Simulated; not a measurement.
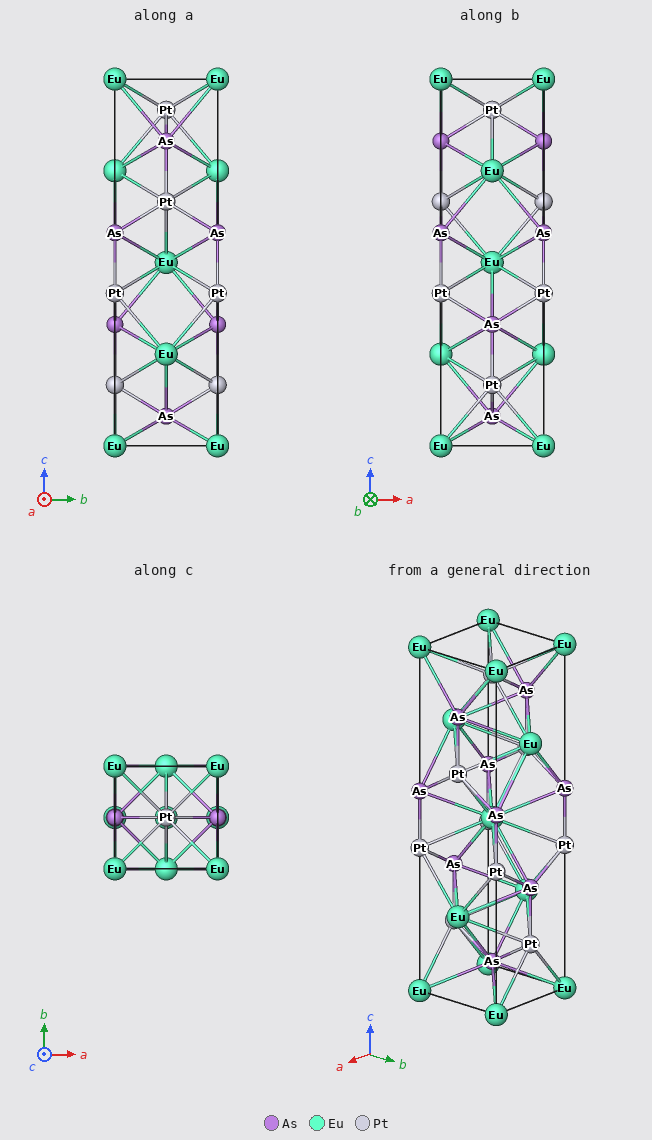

Drawn in the ball-and-stick manner and seen along the a axis, along the b axis, along the c axis and from a general direction. The conventional unit cell is outlined; an atom on or near a face, edge or corner is repeated at each equivalent position.

Cell parameters: a = 4.231 Å, b = 4.231 Å, c = 15.102 Å, α = 90.00°, β = 90.00°, γ = 90.00°.

What ratio of elements does the structure have?

Answer. EuAsPt. The cell holds 4 Eu, 4 As, 4 Pt, counting shared atoms by their share.

What kind of lattice is this?

Answer. Body-centred tetragonal.

State the space group and its number.

Answer. I4_1md (No. 109), with As on 4a, Eu on 4a and Pt on 4a.

Is the bonded network molecular, chain-like, layered or three-dimensional?

Answer. The bonds build a three-dimensional framework.

Origin of the cell: a structure listed in the Materials Project. Earlier steps of the study, as a rule a relaxation of our own, may have changed the cell and positions, so they can lie some per cent off the listed ones. It was set up as input for a calculation with the program.

Time and hardware: the PBE fixed-volume relaxation with spin-orbit coupling behind this (6 atoms in its input) was stopped at its time limit after 15 min of wall time on 4 threads of Arm Neoverse V2, with a peak memory of 4.2 GiB. The host was shared with other jobs. The program was a development build.
